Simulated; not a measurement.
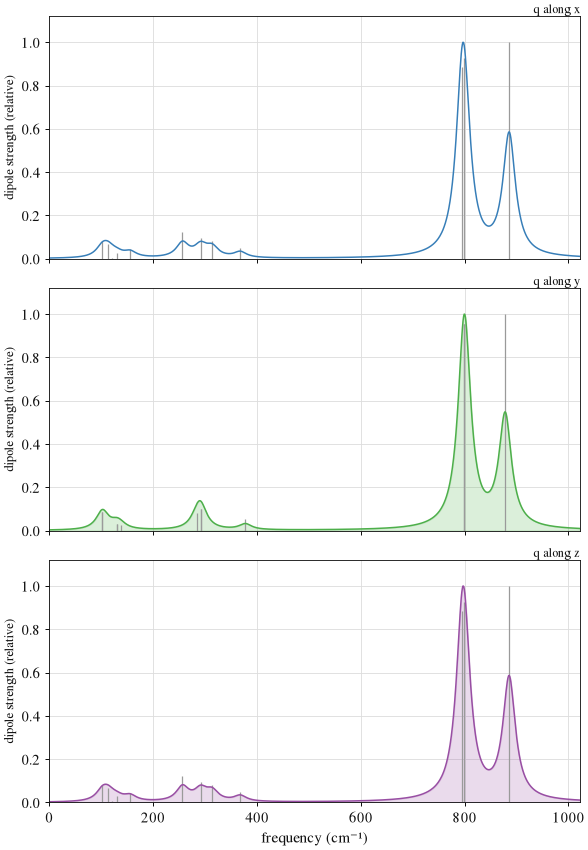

The picture above shows the polar optical modes, transverse and longitudinal, for each direction of approach to the zone centre for BaWO₄, space group I4_1/a (No. 88). Lines are broadened by Lorentzians of 29 cm⁻¹ full width; each panel is scaled to its strongest line.

Starting cell:
```xyz
12
Lattice="3.9633 -6.2764 -0.0255 3.9633 6.2764 -0.0255 -3.9366 0.0000 3.9896" Properties=species:S:1:pos:R:3 pbc="T T T"
Ba    1.0108   -4.7072    2.9667
Ba    2.9791    4.7072    0.9719
W     1.0108    1.5688    2.9667
W     2.9791   -1.5688    0.9719
O     1.5565   -2.5670    1.3886
O     4.4017   -2.5670    0.5552
O     2.4334    2.5670    2.5501
O    -0.4119    2.5670    3.3834
O     0.5939    0.5710    1.5438
O     5.3643    0.5710    0.4001
O     3.3959   -0.5710    2.3949
O    -1.3744   -0.5710    3.5386
```

Calculation: optical phonons of an insulator on the approach to the zone centre along x, y and z with the field of polar modes, imaginary frequencies are negative; plane waves with PAW datasets. Level: PBEsol, no spin polarisation.

wave cutoff 420 eV; k mesh 6×6×6; occupations fixed; pressure 0 GPa.

### Where do the polar lines stronger than 2 % of the strongest lie for each direction?

Along x the polar lines lie at 102.8, 113.7, 130.6, 156.2, 256.9, 291.9, 314.1, 368.0, 794.9, 799.7, 885.9 cm⁻¹; along y the polar lines lie at 102.7, 102.8, 130.6, 130.7, 137.9, 284.4, 291.9, 292.0, 378.0, 799.7, 799.8, 878.2 cm⁻¹; along z the polar lines lie at 102.8, 113.7, 130.7, 156.1, 256.9, 291.9, 314.1, 368.0, 794.9, 799.8, 885.8 cm⁻¹.

Run time: the PBEsol phonon run behind this needed 20 min (wall time) on 4 threads of Arm Neoverse V1, with a peak memory of 5.3 GiB. The command was `dft run input.yaml --threads 4 --pin off --max-ram 12288MiB --backend cpu --events-out ev --progress --plain --runs-dir out`. The host was shared with other jobs. The program was a development build.
